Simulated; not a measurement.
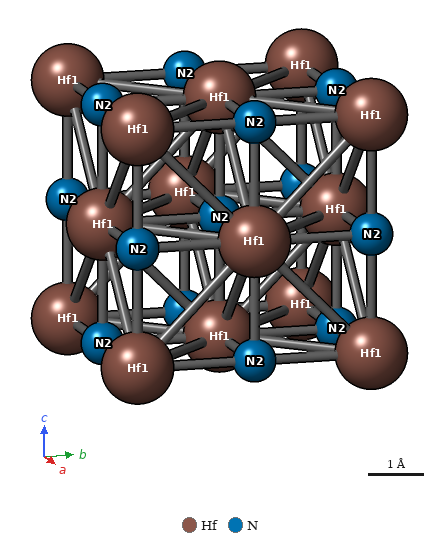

**Figure 1.** The structure as given in the input (ball-and-stick view of the cell 4 times as large as that of the calculation, set on its symmetry axes, seen slightly off an axis; atoms are numbered from 1 in the order of the input). An atom can appear more than once, as a periodic image.

**HfN: a failed or faulty run and its cure**

System: HfN (Fm-3m, 2 atoms in the cell).
Method of run 1: DFT, PBE, plane waves, PAW, no spin polarisation.

The structure derives from an entry of the Crystallography Open Database. The run did not end well. Text and figures count atoms from 1; the logs count them from 0 in places.

### Input file, run 1
```yaml
crystal:
  lattice:
    - [0.0, 2.2274763943, 2.2274763943]
    - [2.2274763943, 0.0, 2.2274763943]
    - [2.2274763943, 2.2274763943, 0.0]
  atoms:
    - { symbol: Hf, position: [0.0, 0.0, 0.0] }
    - { symbol: "N", position: [0.5, 0.5, 0.5] }
basis:
  ecutwfc: 420
kpoints:
  mp_grid: { grid: [16, 16, 16] }
hamiltonian:
  xc: pbe
scf:
  occupations: { method: gaussian, width: 0.1 }
  max_iter: 3
output:
  forces: true
  eigenvalues: true
  stress: true
```

Command:
```bash
dft run input.yaml --threads 1 --pin off --max-ram 2560MiB --backend cpu --events-out ev --progress --plain --runs-dir out
```

Hardware: 1 thread of Arm Neoverse V2, 24 GiB of memory available, shared host.

### Output, shortened to warnings, some set-up lines, iterations and results (run 1)
```
Error: did not converge after 3 iterations: dr2 = 6.15e-5 (threshold 1.00e-7), under the density mixer `msr1`, which `scf.mixing.algorithm: auto` chose by the deck's other keys (type `scf.mixing.algorithm: msr1` to keep it); raise `scf.max_iter`, which need not help a stalled SCF, or adjust the mixing (`scf.mixing`) or, under a smearing, its width (`scf.occupations.width`, in either direction: …
Basis set: ecut = 420 eV, 411 PW (Γ), exchange–correlation on 48×48×48 points (8 copies of the dense FFT grid, shifted against one another)
Symmetry: 48 space group operations
k-points: 145 of 4096
Initial density: superposition of atomic densities (neutral atoms: chi_scale 0, normalization atom), corrected by the library's trained network
[...]
SCF iter   1: F=—  HF=-16108.614650 eV  |F-HF|=—  |Δ(HF+E_count)|=         —  Δρ=4.53e-3  dr2=5.19e-3  ethr=1.77e-3  ⟨swp⟩=4.7  Hψ=28242  notcnv=0
SCF iter   2: F=—  HF=-16108.613469 eV  |F-HF|=—  |Δ(HF+E_count)|=   1.18e-3  Δρ=1.40e-3  dr2=3.32e-4  ethr=1.67e-5  ⟨swp⟩=3.2  Hψ=16183  notcnv=0
SCF iter   3: F=—  HF=-16108.613316 eV  |F-HF|=—  |Δ(HF+E_count)|=   1.53e-4  Δρ=6.79e-4  dr2=6.15e-5  ethr=1.07e-6  ⟨swp⟩=2.4  Hψ=14678  notcnv=0
Error: did not converge after 3 iterations: dr2 = 6.15e-5 (threshold 1.00e-7), under the density mixer `msr1`, which `scf.mixing.algorithm: auto` chose by the deck's other keys (type `scf.mixing.algorithm: msr1` to keep it); raise `scf.max_iter`, which need not help a stalled SCF, or adjust the …
```

Q: What should be changed in this input?

A: The input was spoiled on purpose: too few SCF iterations. The cap is below what the field needs. The run did not converge: “did not converge after 3 iterations: dr2 = 6.15e-5 (threshold 1.00e-7), under the density mixer `msr1`, which `scf.mixing.algorithm: auto` chose by the deck's other keys (type `scf.mixing.algorithm: msr1` to keep it) …” Its last values aren't those of a finished run. Likely cause: The residual was still falling when the limit of 3 iterations cut the run off.

A run of the same system that converges differs from this input as follows (lines with − go, lines with + come):
```diff
-  max_iter: 3
```

### Output, shortened to warnings, some set-up lines, iterations and results (run 2)
```
Basis set: ecut = 420 eV, 411 PW (Γ), exchange–correlation on 48×48×48 points (8 copies of the dense FFT grid, shifted against one another)
Symmetry: 48 space group operations
k-points: 145 of 4096
Initial density: superposition of atomic densities (neutral atoms: chi_scale 0, normalization atom), corrected by the library's trained network
[...]
SCF iter   1: F=—  HF=-16108.614819 eV  |F-HF|=—  |Δ(HF+E_count)|=         —  Δρ=4.55e-3  dr2=5.28e-3  ethr=1.77e-3  ⟨swp⟩=4.9  Hψ=12229  notcnv=0
SCF iter   2: F=—  HF=-16108.613461 eV  |F-HF|=—  |Δ(HF+E_count)|=   1.36e-3  Δρ=1.40e-3  dr2=3.24e-4  ethr=1.70e-5  ⟨swp⟩=1.7  Hψ=4438  notcnv=0
SCF iter   3: F=—  HF=-16108.613318 eV  |F-HF|=—  |Δ(HF+E_count)|=   1.43e-4  Δρ=6.91e-4  dr2=6.12e-5  ethr=1.05e-6  ⟨swp⟩=2.1  Hψ=4262  notcnv=0
SCF iter   4: F=—  HF=-16108.613293 eV  |F-HF|=—  |Δ(HF+E_count)|=   2.44e-5  Δρ=3.42e-4  dr2=1.02e-5  ethr=1.98e-7  ⟨swp⟩=2.0  Hψ=5088  notcnv=0
SCF iter   5: F=—  HF=-16108.613287 eV  |F-HF|=—  |Δ(HF+E_count)|=   6.07e-6  Δρ=5.35e-5  dr2=2.11e-7  ethr=3.30e-8  ⟨swp⟩=3.0  Hψ=6110  notcnv=0
SCF iter   6: F=-16108.613287 eV  HF=-16108.613287 eV  |F-HF|=5.05e-9  |Δ(HF+E_count)|=   3.91e-8  Δρ=6.98e-6  dr2=3.92e-9  ethr=3.23e-10  ⟨swp⟩=6.0  Hψ=12745  notcnv=0
SCF 1 converged in 6 iterations: F = -16108.613287 eV  dr2 = 3.92e-9
SCF converged after 6 iterations
Free energy (F): -16108.613287 eV
Harris-Foulkes:  -16108.613287 eV  (|F-HF|=5.05e-9)
Internal energy: -16108.610283 eV  (E = F + TS)
E sigma→0 (E₀):  -16108.611785 eV
Entropy (-TS):   -0.003004 eV (-1.502 meV/atom)
Fermi energy:    24.949737 eV
--- Per-component energies (eV) ---
  E_band       = 216.427870
  E_kinetic    = 560.820712
  E_local      = -4599.062742  (includes V_loc(G=0)·N_el)
  E_nonlocal   = -1197.861965
  E_hartree    = 2198.256429
  E_xc         = -362.924235
  E_vxc        = -346.549643  (∫ρ·V_xc dr)
  E_paw        = -7055.685328  (= ΣΔE_a)
  E_vpaw       = 1402.567352  (= ΣTr[D̂ρ^β])
  E_aug_tail   = 0.000097  (compensation charges beyond the density's cutoff)
  E_ewald      = -5652.153250
  E_smearing   = -0.003004  (= −TS)
  E_closure    = 0.000000  (closes the sum)
  Σ components = -16108.613287   (vs F -16108.613287, Δ=0.00e0)
--- Forces (eV/Å), atoms counted from 1 ---
  atom   1  Hf    -0.00000000     0.00000000    -0.00000000
  atom   2  N      0.00000000    -0.00000000     0.00000000
  max |Σ_I F_I| component: 4.27e-30 eV/Å
--- Stress (GPa, compression-positive) ---
       18.588489      -0.000000      -0.000000
       -0.000000      18.588489      -0.000000
        0.000000       0.000000      18.588489
  P = ⅓ Tr σ = 18.5885 GPa (185.885 kbar)
```

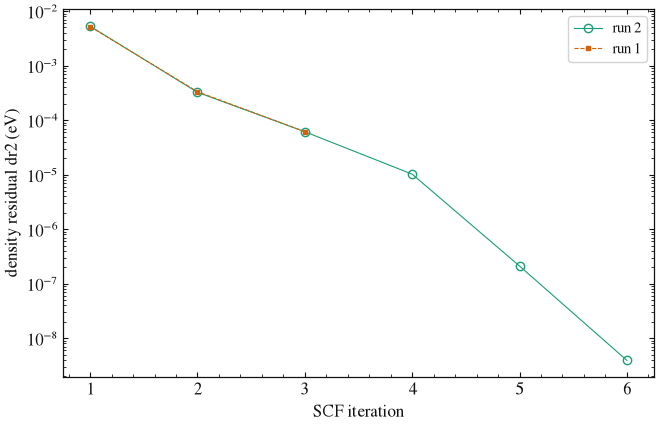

**Figure 2.** Convergence of the two runs: density residual dr2 against the SCF iteration. Run 2 takes 6 iterations in all, and run 1 stops after 3.

### The two runs side by side

```tsv
quantity	run 1	run 2
outcome	not converged	converged
free energy per atom (eV)	–	−8054.3066
gap on the mesh (eV)	–	0.00
pressure (GPa)	–	18.59
volume per atom (Å³)	–	11.05
largest force (eV/Å)	–	0.000
SCF iterations	–	6
irreducible k-points	–	145
plane waves at Γ	–	411
wall time (shared host)	2.8 s	2.9 s
```

Notes on run 2: Spin–orbit coupling is left out, which matters for Hf. The cell holds an odd number of electrons but the run has no spin polarisation. The cell is under a pressure of 18.6 GPa at this level, so it is not at its volume of zero pressure.
